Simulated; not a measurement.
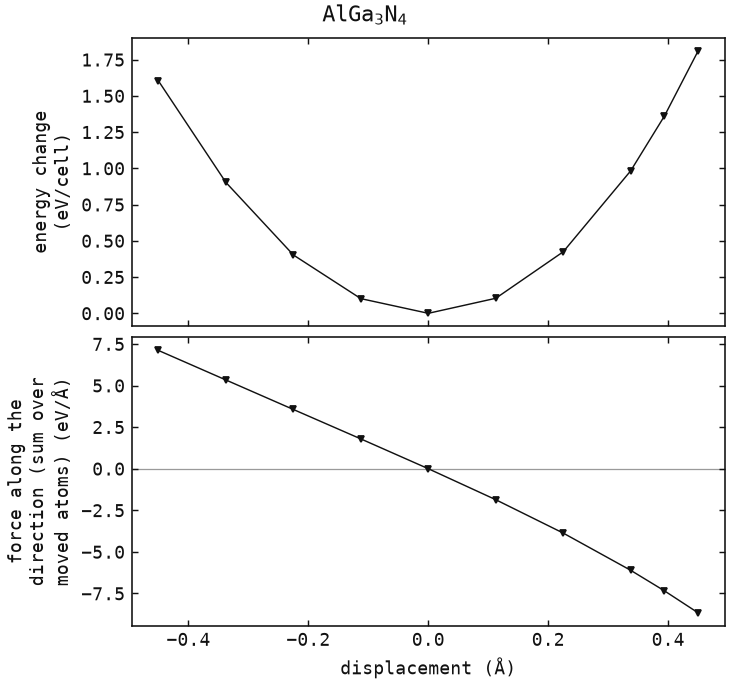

Plotted: energy change and force along the direction (sum over moved atoms) against displacement for AlGa₃N₄, space group Pm (No. 6).

Starting cell:
```
CELL_PARAMETERS angstrom
5.13892 0.00000 0.00002
0.00000 3.16341 0.00000
-0.00369 0.00000 5.47699
ATOMIC_POSITIONS crystal
Al 0.00058 0.50000 0.66730
Ga 0.49917 0.50000 0.33506
Ga 0.49925 0.00000 0.83146
Ga 0.99986 0.00000 0.16619
N 0.11941 0.50000 0.34060
N 0.11733 0.00000 0.82593
N 0.62024 0.00000 0.16619
N 0.63175 0.50000 0.66727
```

How it was computed, with an electronic-structure code: one atom of a crystal moved along a line, all else fixed, by plane-wave density functional theory with PAW datasets, free energies less that of the undisturbed cell; scalar-relativistic. Level: r2SCAN, no spin polarisation.

| setting | value |
| --- | --- |
| wave cutoff | 500 eV |
| k mesh | 6×8×4 |
| occupations | Gaussian |
| smearing width | 0.05 eV |
| k shift | (0, 0, 0) (mesh steps) |
| start | relaxed |
| moved atom | 4 |
| direction | (0.7071, −0.7071, 0) (Cartesian unit vector) |

Is the starting structure at a minimum along this coordinate?

Answer. Yes: the energy rises on both sides of the starting structure, which is therefore a minimum along this path.

Read off the course of the force along the direction (sum over moved atoms).

Answer. It falls from 7.1 eV/Å at displacement −0.4500 Å to −8.7 eV/Å at 0.4500 Å, and changes sign near 0.00 Å.

Time and hardware: 10 of the runs behind this (r2SCAN single point; inputs of 8 atoms) took 6.6 to 36 s of wall time each (median 27 s), on 2 threads of AMD EPYC 9R45 (Zen 5) or virtual AMD Turin (Zen 5). Launch command: `dft run input.yaml --threads 2 --pin off --max-ram 5120MiB --backend cpu --events-out ev --progress --plain --runs-dir out`. The hosts were shared, and the program was a development build.
